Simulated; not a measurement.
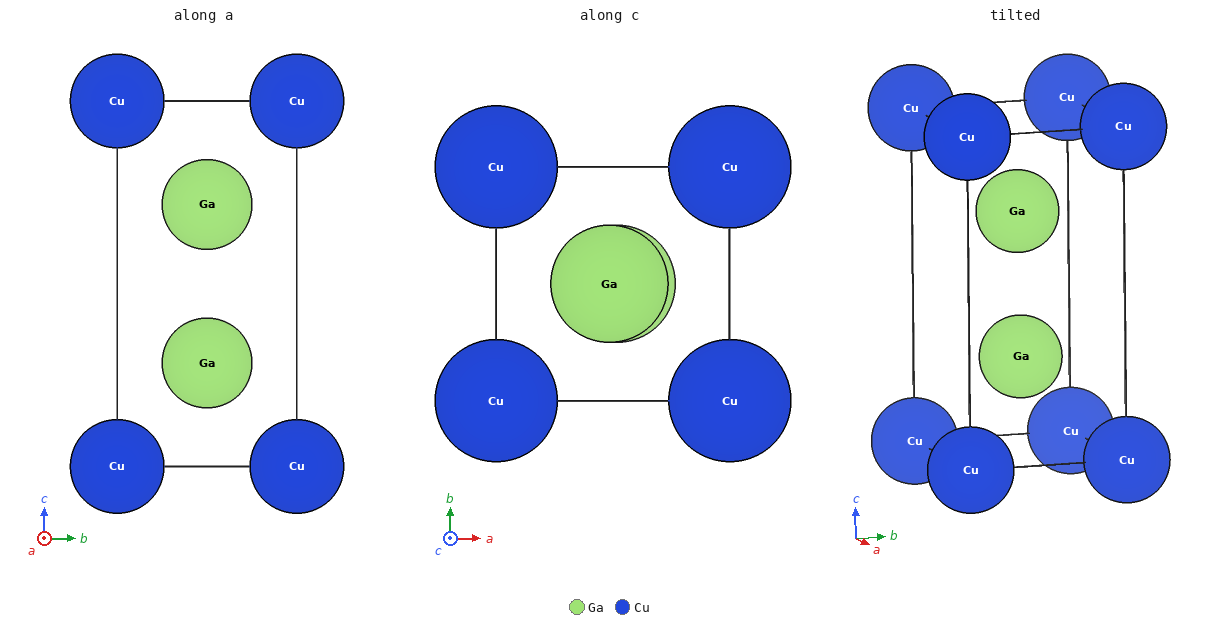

Crystal structure, spheres-only style, seen along the a axis, along the c axis and slightly off an axis. The frame is the conventional unit cell; atoms at its boundary are shown with their periodic copies. Cell: a = 2.820 Å, b = 2.820 Å, c = 5.737 Å, α = 90.00°, β = 91.72°, γ = 90.00°.

It has the composition Ga2Cu. The structure has P2/m (No. 10) symmetry and a primitive monoclinic lattice. With Z = 1, the cell contains 2 Ga, 1 Cu.

The structure was taken from a structure as deposited in the Crystallography Open Database. The cell was then strained or its atoms displaced on purpose. The atoms were relaxed in a fixed cell with DFT r2SCAN, scalar-relativistic, plane waves, PAW.

The r2SCAN relaxation behind this (3 atoms in its input) needed 6.9 min of wall time on one thread of virtual AMD Turin (Zen 5), with a peak memory of 1.8 GiB. The host was shared, so the time is rough. The program was a development build.
